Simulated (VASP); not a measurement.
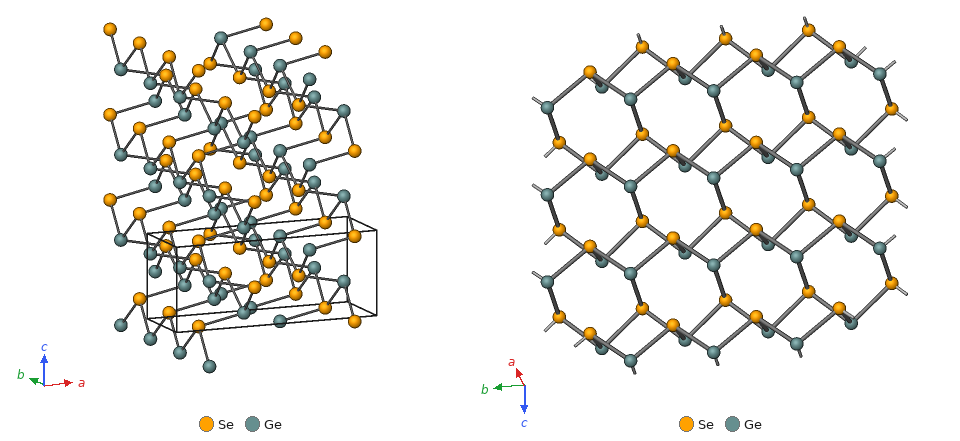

Left: the structure. Right: its underlying net. Nodes are coloured by element. One layer is drawn. Short stubs are edges that leave the cut-out.

GeSe (space group Pnma, No. 62). Coordinates: coordinates from a relaxation with VASP Kohn-Sham DFT of a periodic cell, PBE, VASP PAW PBE potentials, minimal, release 54 (VASP).

Bonds are taken as Ge–Se below 2.9 Å; no other contact counts. Atoms with one bond or none are removed and atoms with two bonds are replaced by edges, until no such atom is left.

The result is a uninodal 3-connected, two-periodic (layers) net: Se and Ge are 3-connected nodes. It is the hcb net, known from graphene. The layers lie parallel to (100).

```csv
node,links,point symbol,coordination sequence
Se and Ge,3,6³,3 6 9 12 15
```

Timing: the PBE cell relaxation behind this (8 atoms in its input) took 22 min of wall time on one MPI rank of Intel Xeon Platinum 8488C (Sapphire Rapids). The command was `mpirun -np 1 vasp_std > vasp.out`. The host was shared, so the time is rough.
